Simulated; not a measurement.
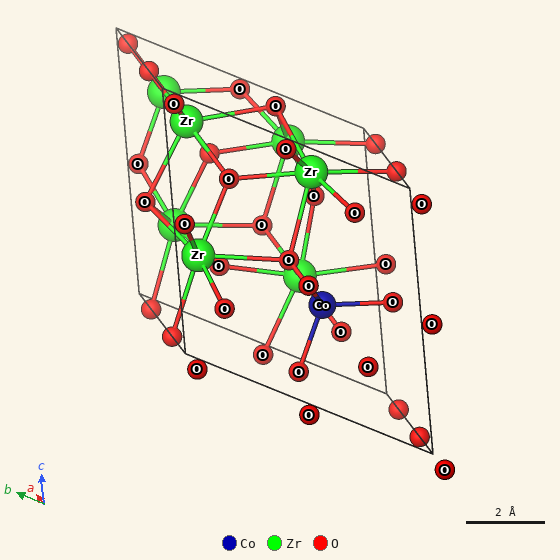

Ball-and-stick drawing of the structure, looking from a general direction. Lines trace the edges of the supercell. The host is ZrO$_{2}$, in a cell of 24 sites, and the cell carries a charge of +1.

Where does the cell differ from the host, and how?

Answer. Cobalt on a zirconium site (a substitutional impurity). It is bonded to four O in a tetrahedral arrangement at about 1.9 Å. Not all metal-metal contacts are counted.

Level of theory and settings: unnamed code, DFT PBE, scalar-relativistic, plane waves, PAW, plane waves up to 420 eV, a 2×2×2 grid in reciprocal space, Gaussian smearing of 0.01 eV, collinear spins.

Is there a net moment in the defective cell?

Answer. Yes, 6.0 μB in the cell.

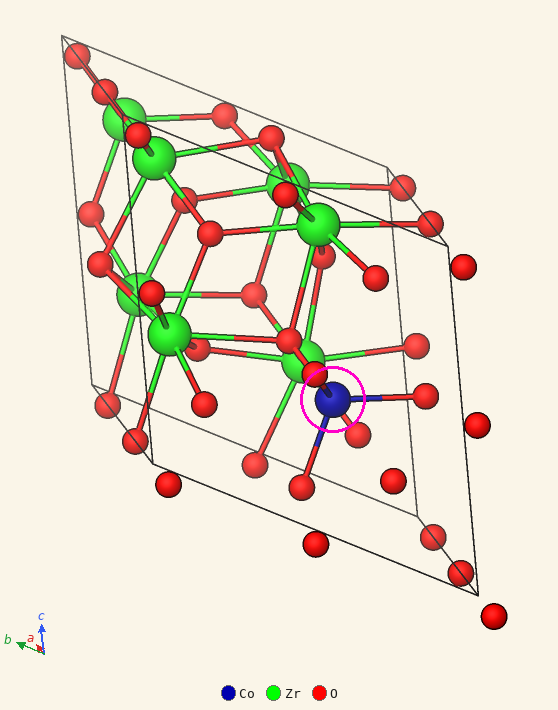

The same cell with a ring at the defect's site.

The atoms were relaxed in the host's cell with DFT PBE, scalar-relativistic, plane waves, PAW.

A run of the PBE relaxation behind this (24 atoms in its input) needed 2.5 min (wall time) on 4 threads of Arm Neoverse V1, with a peak memory of 1.3 GiB. The machine was shared, so the time is rough. The program was a development build.
